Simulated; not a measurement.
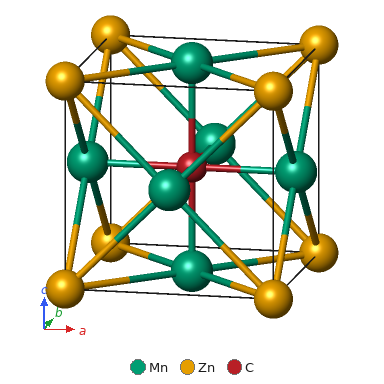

System: Mn₃ZnC, space group Pm-3m (No. 221). The picture shows the cell.

Starting cell:
```
CELL_PARAMETERS angstrom
3.87554 0.00000 0.00000
0.00000 3.87554 0.00000
0.00000 0.00000 3.87554
ATOMIC_POSITIONS crystal
Mn 0.00000 0.50000 0.50000
Mn 0.50000 0.50000 0.00000
Mn 0.50000 0.00000 0.50000
Zn 0.00000 0.00000 0.00000
C 0.50000 0.50000 0.50000
```

Input of one of the runs behind the figure:
```
crystal:
  lattice:
    - [3.875537, 0.0, 0.0]
    - [0.0, 3.875537, 0.0]
    - [0.0, 0.0, 3.875537]
  atoms:
    - { symbol: Mn, position: [0.0, 0.5, 0.5], spin: 4.0 }
    - { symbol: Mn, position: [0.5, 0.5, 0.0], spin: 4.0 }
    - { symbol: Mn, position: [0.5, 0.0, 0.5], spin: 4.0 }
    - { symbol: Zn, position: [0.0, 0.0, 0.0] }
    - { symbol: C, position: [0.5, 0.5, 0.5] }
basis:
  ecutwfc: 420
kpoints:
  mp_grid: { grid: [10, 10, 10] }
hamiltonian:
  xc: pbe
scf:
  occupations: { method: gaussian, width: 0.1 }
  lower_state_search: "off"
output:
  forces: true
  stress: true
  eigenvalues: true
  populations: true
magnetization:
  spin_polarized: true
relax:
  adjacent_minimum: "off"
  f_tol: 0.01
  max_steps: 60
  cell: { stress_tol: 0.05 }
```

Launched with:
```bash
dft run input.yaml --threads 1 --pin off --max-ram 2560MiB --backend cpu --events-out ev --progress --plain --runs-dir out
```

Method: several magnetic starts of one crystal ranked with cell and atoms relaxed in each order, signs over the magnetic atoms (u up, d down); plane-wave DFT of a periodic cell. Level: PBE.

- cell charge: 0 e
- exact exchange fraction: 0
- potentials: PAW default
- wave cutoff: 420 eV
- k mesh: 10x10x10
- occupation rule: Gaussian
- occupation width: 0.1 eV

Predict the energy above the lowest of each magnetic start. The cases: non-magnetic; ferromagnetic.

Among these starts the lowest is ferromagnetic; non-magnetic is 136 meV/atom higher. The largest site moment, in μB, is 0.000 for non-magnetic and 2.092 for ferromagnetic. The final order is non-magnetic for non-magnetic and ferromagnetic for ferromagnetic.

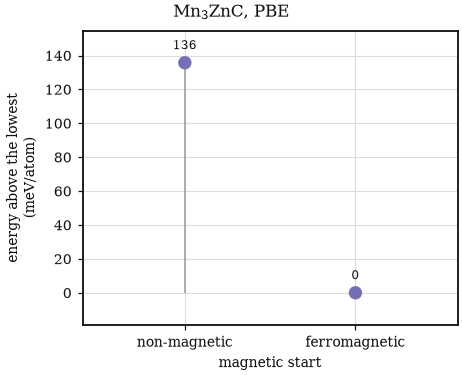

Cost: of two timed runs behind this (PBE cell relaxation; inputs of 5 atoms), the shorter needed 43 s of wall time and the longer 57 s, on one thread of AMD EPYC 7B13 (Zen 3). The hosts were shared with other jobs. The program was a development build.
